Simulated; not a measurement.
C: single-point calculation (part 1 of 2)

C (slab, 24 atoms in the cell), computed with DFT PBE+D3(BJ), scalar-relativistic, plane waves, PAW, no spin polarisation.

The structure derives from an entry of the Crystallography Open Database. It belongs to a series of runs on one base structure; here: (1 0 1) slab cut from the bulk.

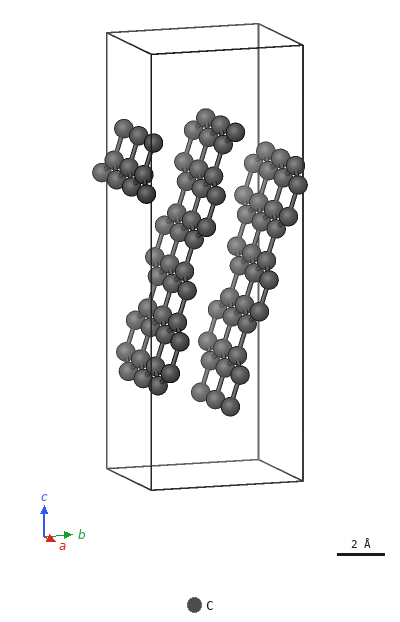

Fig. 1: The structure as given in the input (ball-and-stick view of the 3 × 1 repeat of the cell, with the vacuum cut short, seen slightly off an axis). An atom can appear more than once, as a periodic image.

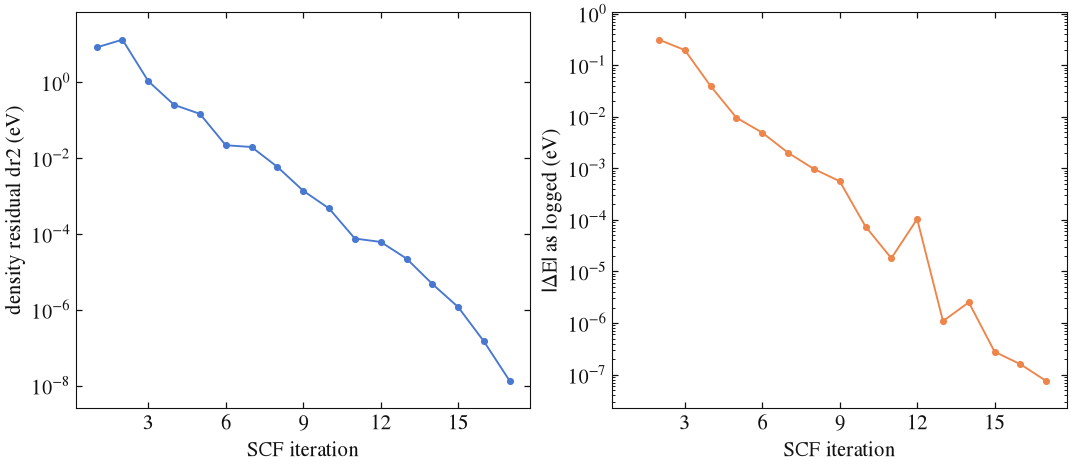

Fig. 2: Convergence of the self-consistent field: density residual dr2 and size of the energy change against the SCF iteration. The residual falls almost steadily, with no more than small rises.

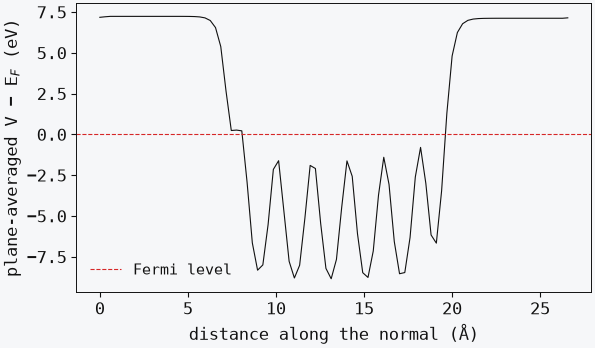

Fig. 3: Plane average of the electrostatic potential energy of an electron across the cell, from the Fermi level. The vacuum level lies 7.12 eV above the Fermi level on the upper side and 7.23 eV on the lower.

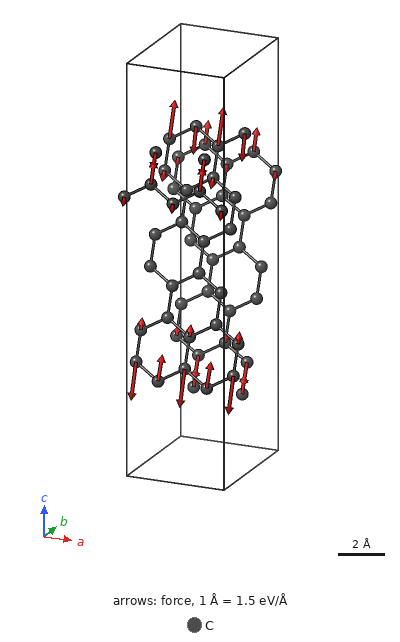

Fig. 4: Forces on the atoms as red arrows (ball-and-stick view of the 2 × 1 repeat of the cell, with the vacuum cut short, seen slightly off an axis); the smallest are left out. The largest act on C22 (2.64 eV/Å); C4 (2.63 eV/Å); C24 (1.92 eV/Å); C2 (1.83 eV/Å), among others. Atoms are counted from 1 in the order of the input and aren't labelled in the picture. The geometry is not a stationary point of this energy.

The input that produced these results follows, with the program's output.

## Input file
```yaml
crystal:
  lattice:
    - [2.4649796655, 0.0, 0.0]
    - [-1.2324898327, 7.0684912026, 0.0]
    - [0.0, 0.0, 26.8711538362]
  atoms:
    - { symbol: C, position: [0.7716660849, 0.5433321697, 0.2791097117] }
    - { symbol: C, position: [0.5444681672, 0.0889363345, 0.3169766185] }
    - { symbol: C, position: [0.8020688772, 0.6041377545, 0.3295989181] }
    - { symbol: C, position: [0.0596695714, 0.1193391427, 0.3422212204] }
    - { symbol: C, position: [0.3172702496, 0.6345404993, 0.3548435253] }
    - { symbol: C, position: [0.090072332, 0.180144664, 0.3927104321] }
    - { symbol: C, position: [0.347673042, 0.695346084, 0.4053327317] }
    - { symbol: C, position: [0.6052737361, 0.2105474722, 0.417955034] }
    - { symbol: C, position: [0.8628744144, 0.7257488288, 0.4305773389] }
    - { symbol: C, position: [0.6356764968, 0.2713529935, 0.4684442457] }
    - { symbol: C, position: [0.8932772067, 0.7865544135, 0.4810665453] }
    - { symbol: C, position: [0.1508779009, 0.3017558017, 0.4936888475] }
    - { symbol: C, position: [0.4084785791, 0.8169571583, 0.5063111525] }
    - { symbol: C, position: [0.1812806615, 0.3625613231, 0.5441780592] }
    - { symbol: C, position: [0.4388813715, 0.877762743, 0.5568003589] }
    - { symbol: C, position: [0.6964820656, 0.3929641313, 0.5694226611] }
    - { symbol: C, position: [0.9540827439, 0.9081654878, 0.582044966] }
    - { symbol: C, position: [0.7268848263, 0.4537696526, 0.6199118728] }
    - { symbol: C, position: [0.9844855363, 0.9689710725, 0.6325341725] }
    - { symbol: C, position: [0.2420862304, 0.4841724608, 0.6451564747] }
    - { symbol: C, position: [0.4996869087, 0.9993738173, 0.6577787796] }
    - { symbol: C, position: [0.272488991, 0.5449779821, 0.6956456864] }
    - { symbol: C, position: [0.530089701, 0.0601794021, 0.708267986] }
    - { symbol: C, position: [0.7876903952, 0.5753807903, 0.7208902883] }
basis:
  ecutwfc: 420
kpoints:
  mp_grid: { grid: [14, 5, 1] }
hamiltonian:
  xc: pbe
  dispersion: d3bj
scf:
  occupations: { method: gaussian, width: 0.1 }
output:
  forces: true
  stress: true
  eigenvalues: true
efield:
  axis: 3
  dipole_correction: true
  ramp_width: 0.04
```

Launch command:
```bash
dft run input.yaml --threads 2 --pin off --max-ram 5120MiB --backend cpu --events-out ev --progress --plain --runs-dir out
```

## What the program printed
```
Warning: crystal.symmetry: narrowed to the stabiliser of the k-point mesh — unitary ops 2 → 1; excluded 1 operation that carries a point of the 14×5×1 mesh (shift [0, 0, 0]) off the mesh (the run samples exactly the mesh kpoints.mp_grid names, as under crystal.symmetry.detect: false, and its converged state has the mesh's symmetry, not the crystal's; ε∞, the Born charges and the force constants of a linear response (`dielectric:` by the response, `phonons.method: dfpt`) are averaged over those of the crystal's operations that the state keeps within a tolerance, where `mesh_tensors`, `unaveraged_element` or `gamma_mean_max_change_ev_ang2` stands beside them; a row that `dielectric.field_direction` solves alone is averaged likewise, with nothing beside; a Γ-centred mesh of equal divisions is mapped onto itself by every operation and keeps the whole group, as does a half-shifted one under kpoints.further_shifts: images)
Engine: dft, x86_64-unknown-linux-gnu
Pseudopotentials: kind: paw
Pseudopotential: C, paw, valence charge 4, recommended cutoff 420 eV (normal), C.paw
Functional definition: PBE
  parameter kappa = 0.804
  parameter beta = 0.06672455060314922
  exchange = pbe_x(kappa = kappa, mu = beta*pi^2/3)
  correlation = pbe_c(beta = beta)
Crystal: 24 atoms, lattice volume = 468.195 Å³
Basis set: ecut = 420 eV, 9091 PW (Γ), exchange–correlation on 36×96×360 points (8 copies of the dense FFT grid, shifted against one another)
Bands: 72, of which v1, the nominal top of the filled ones, is band 48 counted from 1 (47 counted from 0)
Symmetry: 1 space group operations
k-points: 36 of 70 (time reversal used)
Non-local potential: C, projectors of the file, l = 0: 2, l = 1: 2, l = 2: 1
PAW form: soft (Blöchl's): semilocal exchange-correlation on the pseudo side does not see the compensation charge
PAW one-centre angular grid: C, 110 points (default); XC on 64 Gauss nodes
Initial density: superposition of atomic densities (neutral atoms: chi_scale 0, normalization atom), corrected by the library's trained network
Initial wavefunctions: pseudopotential atomic-orbital guess
Functional: x = pbe(κ = 0.804, μ = 0.2195149727645171), c = pbe(β = 0.06672455060314922)
```

Time and hardware: the PBE+D3(BJ) single point behind this (24 atoms in its input) needed 36 s (wall time) on 2 threads of AMD EPYC 9R45 (Zen 5), with a peak memory of 1.3 GiB. The host was shared, and the program was a development build.
